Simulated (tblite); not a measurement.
SrO: single-point calculation

- system: SrO (Fm-3m, 2 atoms in the cell)
- method: with the settings of its input (tblite 0.8.0)

The structure derives from an entry of the Crystallography Open Database. The run did not end well. The geometry comes from this level: r2SCAN.

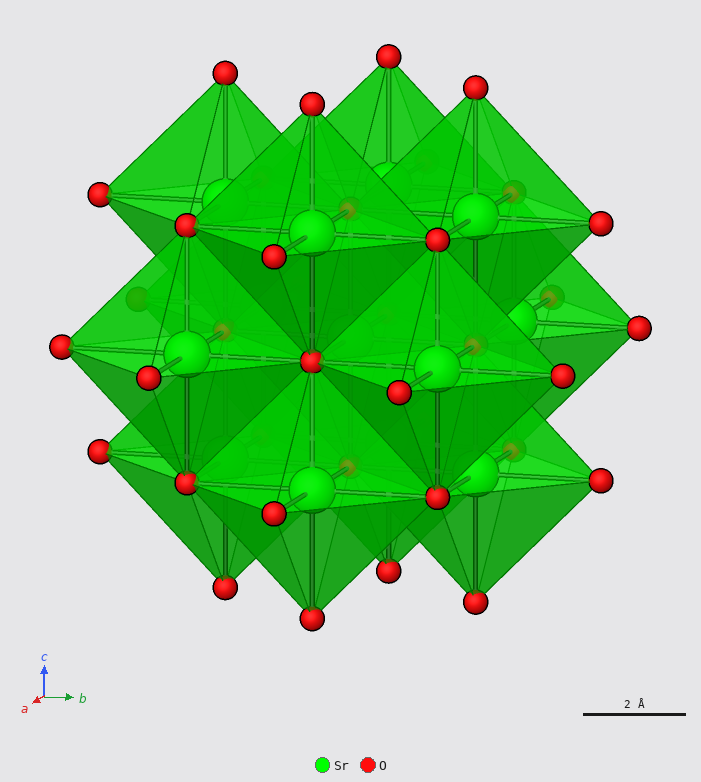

Fig. 1: The input geometry (polyhedral view of the cell 4 times as large as that of the calculation, set on its symmetry axes, seen slightly off an axis; polyhedra are completed across the faces of the cell).

Outcome

- outcome: not converged
- space group (tolerance 0.01 Å): Fm-3m (225)
- hardware: 1 thread of Arm Neoverse V1, 112 GiB of memory available, shared host
- wall time: 12 s
- peak memory: 0.12 GiB

What went wrong

Some settings of this run were drawn to be unusual or wrong. The run did not converge. Its last values aren't those of a finished run.

The input
```python
import json
from ase import Atoms
from ase.build import make_supercell
from ase.units import Bohr, GPa, Hartree
from tblite.interface import Calculator

atoms = Atoms(['Sr', 'O'],
              cell=[[0.0, 2.57989272, 2.57989272], [2.57989272, 0.0, 2.57989272], [2.57989272, 2.57989272, 0.0]],
              scaled_positions=[[0.5, 0.5, 0.5], [0.0, 0.0, 0.0]],
              pbc=True)
cluster = make_supercell(atoms, [[-2, 2, 2], [2, -2, 2], [2, 2, -2]])
calc = Calculator('GFN1-xTB', cluster.numbers, cluster.positions / Bohr, lattice=cluster.cell[:] / Bohr, periodic=cluster.pbc)
calc.set('temperature', 0.02 / Hartree)
calc.set('max-iter', 150)
calc.set('mixer-damping', 1.0)
res = calc.singlepoint()
levels = res.get('orbital-energies') * Hartree
nv = round(res.get('orbital-occupations').sum() / 2)
cells = len(cluster) // len(atoms)
out = {'energy_per_cell': res.get('energy') * Hartree / cells, 'homo': levels[nv - 1], 'lumo': levels[nv],
       'stress': (-res.get('virial') * Hartree / cluster.get_volume() / GPa).tolist(), 'charges': res.get('charges')[:len(atoms)].tolist(), 'electrons': 2 * nv / cells}
json.dump(out, open('results.json', 'w'))
for key, value in out.items():
    print(key, value)
```

Command:
```bash
python run.py
```

The program's output
```
------------------------------------------------------------
  cycle        total energy    energy error   density error
------------------------------------------------------------
      1     -111.1958796268  -1.1115234E+02   1.1980687E+00
      2      40030.33352648   4.0141529E+04   4.0168565E+00
      3      8710.611400953  -3.1319722E+04   1.9523876E+00
      4      35691.36991176   2.6980759E+04   3.4799876E+00
      5      8179.019946945  -2.7512350E+04   1.9186362E+00
      6      7464.455320245  -7.1456463E+02   1.5390000E+00
      7      7335.692160435  -1.2876316E+02   1.4908765E+00
      8      26168.05338013   1.8832361E+04   2.9518368E+00
      9      23619.66110532  -2.5483923E+03   2.6774202E+00
     10      7837.340897788  -1.5782320E+04   1.8204938E+00
     11      6990.617706970  -8.4672319E+02   1.4824589E+00
     12      18971.45957444   1.1980842E+04   2.1597987E+00
     13      26306.80548846   7.3353459E+03   2.9595328E+00
     14      8049.461262876  -1.8257344E+04   2.0190585E+00
     15      7668.900561561  -3.8056070E+02   1.9888453E+00
     16      7477.394926809  -1.9150563E+02   1.8513516E+00
     17      7396.438808039  -8.0956119E+01   1.8285256E+00
     18      7455.675826893   5.9237019E+01   1.8375118E+00
     19      7000.674903044  -4.5500092E+02   1.6777708E+00
     20      6782.124420646  -2.1855048E+02   1.6419650E+00
     21      6568.585552160  -2.1353887E+02   1.5725060E+00
     22      7072.935220665   5.0434967E+02   1.7197045E+00
     23      4222.847124230  -2.8500881E+03   1.0569501E+00
     24      4074.129938064  -1.4871719E+02   1.1520353E+00
     25      3978.544463021  -9.5585475E+01   1.2045298E+00
     26      2308.897734138  -1.6696467E+03   1.7083971E+00
     27      30430.94436658   2.8122047E+04   2.8521755E+00
     28      6518.941298235  -2.3912003E+04   1.4968559E+00
     29      6500.089477573  -1.8851821E+01   1.4055200E+00
     30      11660.22621303   5.1601367E+03   1.6999668E+00
     31      11711.25302950   5.1026816E+01   1.7034228E+00
     32      19834.04322096   8.1227902E+03   2.2296935E+00
     33      6794.806920422  -1.3039236E+04   1.5028248E+00
     34      4534.566218137  -2.2602407E+03   1.2282924E+00
     35      4688.881960720   1.5431574E+02   1.1761026E+00
     36      13156.07233202   8.4671904E+03   1.7918916E+00
     37      20981.94109742   7.8258688E+03   2.3329189E+00
     38      24232.57092154   3.2506298E+03   2.6336520E+00
     39      18105.70782910  -6.1268631E+03   2.1133664E+00
     40      109.9893050858  -1.7995719E+04   6.2013357E-01
     41      5100.529884018   4.9905406E+03   1.1571038E+00
     42      4272.116902408  -8.2841298E+02   1.0751951E+00
     43      24998.58877167   2.0726472E+04   2.6763345E+00
     44      22931.11366163  -2.0674751E+03   2.4919759E+00
     45      23618.25269618   6.8713903E+02   2.5571834E+00
     46      22904.40818702  -7.1384451E+02   2.4908668E+00
     47      2932.509620048  -1.9971899E+04   1.1065479E+00
     48     -42.67099208411  -2.9751806E+03   6.9688058E-01
     49      3992.392379131   4.0350634E+03   1.1871166E+00
     50      4505.023067658   5.1263069E+02   1.1724396E+00
     51      14118.25322390   9.6132302E+03   1.8357158E+00
     52      18074.16050105   3.9559073E+03   2.0943357E+00
     53      25165.83674619   7.0916762E+03   2.6633276E+00
     54      23758.99566449  -1.4068411E+03   2.5423311E+00
     55      18348.78199466  -5.4102137E+03   2.1098282E+00
     56      17675.00439302  -6.7377760E+02   2.0646403E+00
     57      19897.00283824   2.2219984E+03   2.2186531E+00
     58      11214.88766183  -8.6821152E+03   1.6422996E+00
     59      3723.329870404  -7.4915578E+03   1.0167330E+00
     60      5542.181303657   1.8188514E+03   1.3120746E+00
     61      269.6367043392  -5.2725446E+03   7.8562977E-01
     62      19175.95230759   1.8906316E+04   2.1826032E+00
     63      6137.954434446  -1.3037998E+04   1.4477760E+00
     64      3944.252579191  -2.1937019E+03   1.0461333E+00
     65      5201.490599254   1.2572380E+03   1.2548860E+00
     66      5299.472981702   9.7982382E+01   1.2117160E+00
     67      5452.187991626   1.5271501E+02   1.2253652E+00
     68      6105.590537343   6.5340255E+02   1.2517633E+00
     69      11993.28517629   5.8876946E+03   1.7015242E+00
     70      8960.121916300  -3.0331633E+03   1.4858277E+00
     71      5694.155391356  -3.2659665E+03   1.3244243E+00
     72      5248.072216028  -4.4608318E+02   1.3011047E+00
     73      7216.542027558   1.9684698E+03   1.4030187E+00
     74      4058.781486840  -3.1577605E+03   1.0980891E+00
     75      2409.937214446  -1.6488443E+03   1.0885713E+00
     76      5332.266129248   2.9223289E+03   1.3079894E+00
     77      4923.120224758  -4.0914590E+02   1.2278508E+00
     78      3832.690025768  -1.0904302E+03   1.2570953E+00
     79      4264.573008323   4.3188298E+02   1.2131653E+00
     80      3447.029760898  -8.1754325E+02   1.3558244E+00
     81      2083.383974035  -1.3636458E+03   1.7435648E+00
     82      1702.298512586  -3.8108546E+02   1.8109470E+00
     83      1401.180293283  -3.0111822E+02   1.9036081E+00
     84      1727.648324602   3.2646803E+02   1.8457682E+00
     85      1756.370769578   2.8722445E+01   1.8404408E+00
     86      1911.652810895   1.5528204E+02   1.7947939E+00
     87      2024.746461725   1.1309365E+02   1.7850293E+00
     88      2405.103261124   3.8035680E+02   1.6973672E+00
     89      267.9823396514  -2.1371209E+03   1.6818976E+00
     90     -307.0984687954  -5.7508081E+02   1.4887969E+00
     91      15943.35631337   1.6250455E+04   2.0460252E+00
     92      5583.366974445  -1.0359989E+04   1.3224688E+00
     93      5312.424521188  -2.7094245E+02   1.2525007E+00
     94      3749.441835778  -1.5629827E+03   1.2887235E+00
     95     -383.1110123529  -4.1325528E+03   1.6285898E+00
     96      1938.932729812   2.3220437E+03   1.7312944E+00
     97      2006.797087890   6.7864358E+01   1.7260563E+00
     98      4312.567243833   2.3057702E+03   1.0870025E+00
     99     -96.22301392495  -4.4087903E+03   7.5383206E-01
    100      25167.24098352   2.5263464E+04   2.7731623E+00
    101      18217.13095450  -6.9501100E+03   2.1231119E+00
    102      5805.526543086  -1.2411604E+04   1.3548708E+00
    103      24372.65334505   1.8567127E+04   2.6317494E+00
    104      22716.04545735  -1.6566079E+03   2.4817696E+00
    105      23275.60403962   5.5955858E+02   2.5275167E+00
    106      1193.760876288  -2.2081843E+04   7.0755419E-01
    107     -59.62303973034  -1.2533839E+03   1.0167613E+00
    108      19553.04948426   1.9612673E+04   2.1922807E+00
    109      20961.36133238   1.4083118E+03   2.3535534E+00
    110      7389.662047791  -1.3571699E+04   1.7717309E+00
    111      930.8682946847  -6.4587938E+03   9.8939371E-01
    112      17150.09266342   1.6219224E+04   2.0198650E+00
    113      25168.47884380   8.0183862E+03   2.7947386E+00
    114      6633.911039528  -1.8534568E+04   1.6391811E+00
    115      23013.50881569   1.6379598E+04   2.5818364E+00
    116      50.32429499769  -2.2963185E+04   9.8168830E-01
    117      19472.71452274   1.9422390E+04   2.1497046E+00
    118      25559.42555955   6.0867110E+03   2.8286848E+00
    119      6636.991918739  -1.8922434E+04   1.4057521E+00
    120      3825.788147231  -2.8112038E+03   1.1083975E+00
    121      20975.21069883   1.7149423E+04   2.3265050E+00
    122      21381.45570764   4.0624501E+02   2.4553577E+00
    123      16033.72049015  -5.3477352E+03   1.9679833E+00
    124      19734.51141728   3.7007909E+03   2.2531173E+00
    125      28998.01196329   9.2635005E+03   3.2770080E+00
    126      26370.56381620  -2.6274481E+03   2.9848202E+00
    127      32994.12519119   6.6235614E+03   3.4029943E+00
    128      33086.35906783   9.2233877E+01   3.4074272E+00
    129      6347.078634236  -2.6739280E+04   1.2702007E+00
    130      6137.212237769  -2.0986640E+02   1.2563504E+00
    131     -24.76314721449  -6.1619754E+03   8.9458680E-01
    132      13137.62099772   1.3162384E+04   1.8512111E+00
    133      6333.865313572  -6.8037557E+03   1.2842080E+00
    134      7055.185357092   7.2132004E+02   1.3651320E+00
    135      7297.865148572   2.4267979E+02   1.4220971E+00
    136      7413.893170850   1.1602802E+02   1.4637662E+00
    137      7539.710881110   1.2581771E+02   1.5053674E+00
    138      7433.936702943  -1.0577418E+02   1.4704221E+00
    139      6925.378347795  -5.0855836E+02   1.3659284E+00
    140      6.998037370738  -6.9183803E+03   7.4596374E-01
    141      36317.82094063   3.6310823E+04   3.4054005E+00
    142      27536.11527388  -8.7817057E+03   2.8280644E+00
    143      43554.45448280   1.6018339E+04   3.2611787E+00
    144      46124.06022728   2.5696057E+03   3.3438726E+00
    145      37323.21799381  -8.8008422E+03   3.0273441E+00
    146      31010.27729331  -6.3129407E+03   2.7777079E+00
    147      29886.77433647  -1.1235030E+03   2.6813024E+00
    148      27310.51582321  -2.5762585E+03   2.5581739E+00
    149      25843.42027525  -1.4670955E+03   2.5013166E+00
    150      25792.33064147  -5.1089634E+01   2.4930065E+00
------------------------------------------------------------

 total:                                  10.983 sec
tblite.exceptions.TBLiteRuntimeError: SCF not converged in 150 cycles
```
